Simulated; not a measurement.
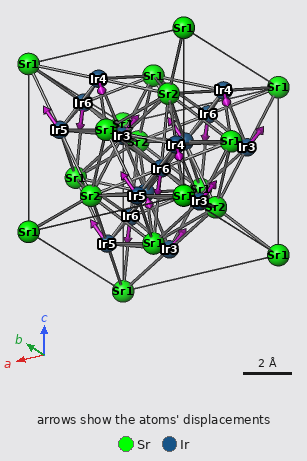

One vibrational mode of crystalline SrIr$_{2}$ at the zone centre. The purple arrows are the displacements of the atoms (eigenvector over the root of the mass), of arbitrary overall length and sign. A ball-and-stick model of the conventional cell (4 times the calculation's cell), seen from a free direction. Lengths and directions refer to the drawn axes.

The calculation used an electronic-structure code, DFT LDA, scalar-relativistic, plane waves, PAW. Set-up: plane-wave cutoff 420 eV; k-point mesh 8 × 8 × 8; occupations fermi dirac; smearing width 0.15 eV; no spin polarisation.

The frequencies depend somewhat on the k-mesh and the smearing.

### Give the symmetry, activity and frequency of this mode.

This is the E_u mode (doubly degenerate; one member of the set is drawn) at 60 cm⁻¹, optical level 2 of 6, counted from below, silent by symmetry (neither infrared- nor Raman-active). The Sr atoms stay at rest; atoms of one kind move against one another, with no net shift of their sublattice.

Run time: the LDA phonon run behind this took 4.2 min (wall time) on 2 threads of Intel Xeon at 2.5 GHz (Skylake/Cascade Lake), with a peak memory of 2.4 GiB. The host was shared, and the program was a development build.
